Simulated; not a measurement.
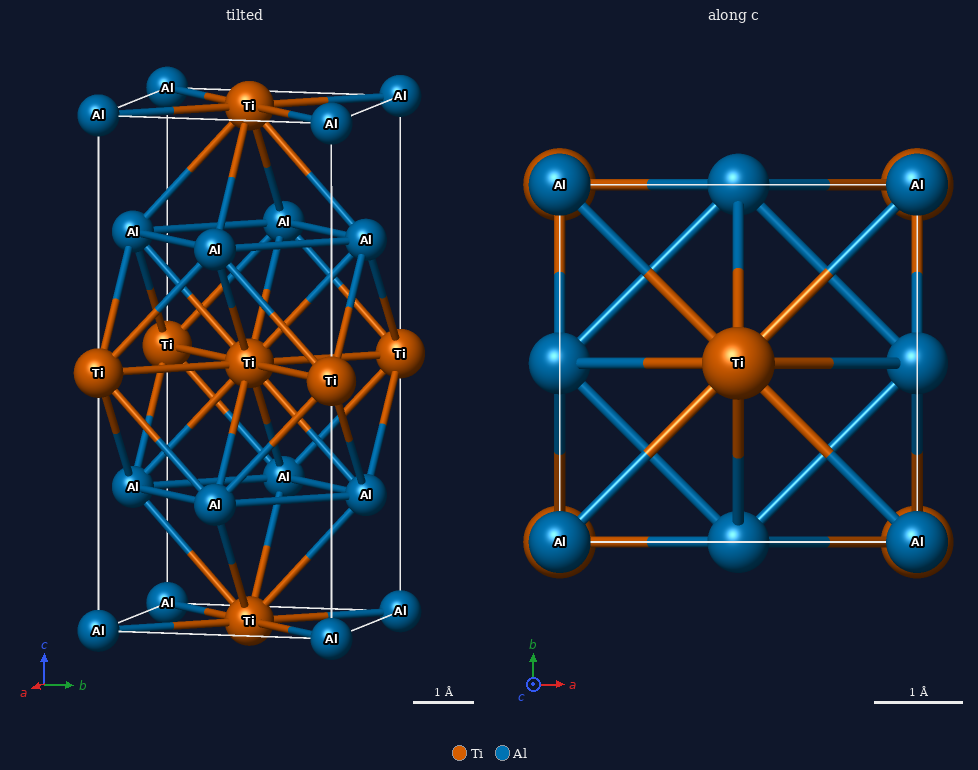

The figure gives a ball-and-stick picture of the atoms, viewed slightly off an axis and along the c axis. One simulation cell is outlined, and atoms on its boundary appear in each equivalent place.

The input file of the run:
```yaml
crystal:
  lattice:
    - [4.077459876, 0.0, 0.0]
    - [0.0, 4.077459876, 0.0]
    - [0.0, 0.0, 8.7117292022]
  atoms:
    - { symbol: Ti, position: [0.0, 0.0, 0.5] }
    - { symbol: Ti, position: [0.5, 0.5, 0.0] }
    - { symbol: Ti, position: [0.5, 0.5, 0.5] }
    - { symbol: Al, position: [0.0, 0.5, 0.2523516174] }
    - { symbol: Al, position: [0.0, 0.5, 0.7476483826] }
    - { symbol: Al, position: [0.5, 0.0, 0.2523516174] }
    - { symbol: Al, position: [0.5, 0.0, 0.7476483826] }
    - { symbol: Al, position: [0.0, 0.0, 0.0] }
basis:
  ecutwfc: 420
kpoints:
  mp_grid: { grid: [10, 10, 6] }
hamiltonian:
  xc: pbesol
scf:
  occupations: { method: gaussian, width: 0.15 }
output:
  forces: true
  stress: true
  eigenvalues: true
```
Run as:
```sh
dft run input.yaml --threads 2 --pin off --max-ram 5120MiB --backend cpu --events-out ev --progress --plain --runs-dir out
```

Method used: DFT PBEsol, scalar-relativistic, plane waves, PAW. It ran with 420 eV cutoff, a 10×10×6 k-point grid, Gaussian smearing of 0.15 eV, no spin polarisation.

### Predict the gap.

No gap: in this calculation bands cross the Fermi level.

### How far is the cell from zero pressure?

The computed pressure is -12.6 GPa (stretched: it would shrink).

Its origin is a structure listed in the Materials Project. The cell was then strained or its atoms displaced on purpose. It was run through an electronic-structure code as a DFT input.

At this level of theory the run's own cell isn't at rest (stretched, at -13 GPa), so its distances can differ from those at equilibrium, the more so the softer the solid.

Cost: the PBEsol single point behind this (8 atoms in its input) took 11 s (wall time) on 2 threads of Intel Xeon Platinum 8375C (Ice Lake), with a peak memory of 0.64 GiB. The host was shared with other jobs. The program was a development build.
